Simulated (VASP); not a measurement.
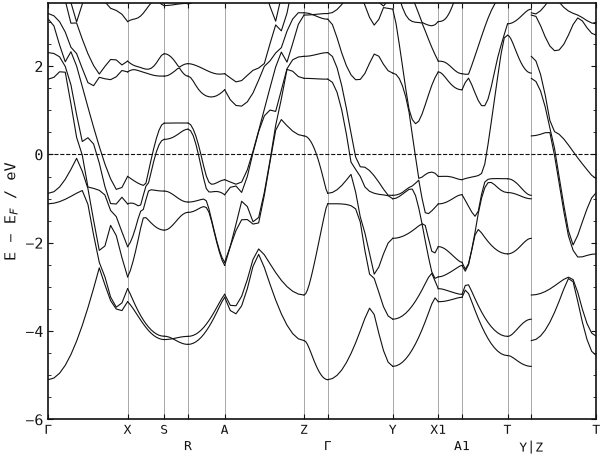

Describe the figure.

Band structure of LuSb$_{2}$, space group C222, 3 atoms in the primitive cell (a = 3.56 Å, b = 3.56 Å, c = 8.63 Å, α = 90.00°, β = 90.00°, γ = 124.99°). Computed with VASP 6.6.1: PBE, VASP PAW PBE potentials, release 64 (Lu_3, Sb), 4f in core, no spin polarisation, no spin-orbit coupling, 9×9×3 k mesh, 600 eV cutoff, Fermi-Dirac smearing of 0.05 eV. Energies are counted from the Fermi level.

A metal: bands cross the Fermi level along this path. At A1 the nearest levels lie 0.57 eV below and 1.46 eV above the Fermi level.

Spin-orbit coupling is left out, which matters for Lu and Sb. The cell comes from a database of computed structures, and whether it is the stable form of this composition wasn't checked. Bands are joined in order of energy, so crossings between the computed points show as kinks or gaps. In reduced coordinates of the cell that was run, X is (0.318, 0.318, 0), S is (0, 0.5, 0), R is (0, 0.5, 0.5), A is (0.318, 0.318, 0.5), Z is (0, 0, 0.5), Y is (−0.5, 0.5, 0), X1 is (−0.318, 0.682, 0), A1 is (−0.318, 0.682, 0.5) and T is (−0.5, 0.5, 0.5).

The PBE band structure behind this (3 atoms in its input) took 2.7 min on one MPI rank of Intel Xeon 6975P-C (Granite Rapids). The command was `mpirun -np 1 vasp_std > vasp.out`. The host was shared, so the time is rough.
